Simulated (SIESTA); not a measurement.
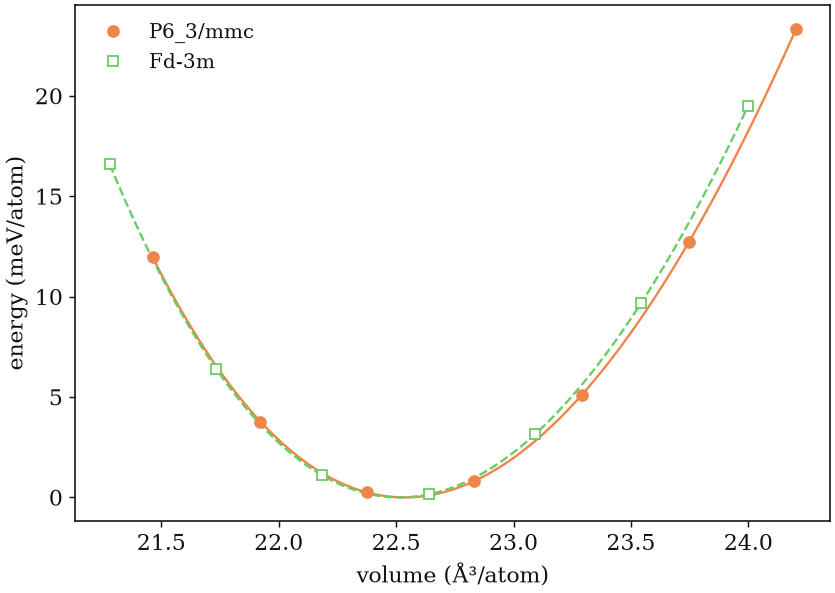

Computed with SIESTA 5.4.2: DFT in numerical atomic orbitals with pseudopotentials, no spin polarisation; energies at scaled volumes of the given cell, shape and fractions fixed, counted from the fit's minimum, third-order Birch-Murnaghan fit. Level: LDA.

- occupations: Fermi–Dirac
- smearing width: 0.05 eV
- potentials: PseudoDojo 0.4 standard, converted to PSML, two zetas on semicore shells

Caption: Energy against volume, with one curve for each structure, for Ge. Each energy curve has its own zero, so the curves don't rank the structures.

Settings that differ: P6_3/mmc: k mesh 8×8×4; Fd-3m: k mesh 8×8×8.

The fitted equilibrium volumes, smallest first, are Fd-3m 22.515, P6_3/mmc 22.537 Å³/atom. The fitted bulk moduli, smallest first, are P6_3/mmc 68.8, Fd-3m 71.3 GPa.

Keep in mind: mulliken charges mean little with such far-reaching orbitals; the atomic fractions, and in a volume scan the shape, are frozen while scaling, which makes layered, chain and framework solids too stiff.

Cost: of two timed runs behind this (LDA equation of state; inputs of 2 to 4 atoms), the shorter needed 7.4 min of wall time and the longer 12 min, on one thread of Arm Neoverse V1 or Intel Xeon 6975P-C (Granite Rapids). The hosts were shared with other jobs, which can slow a run.
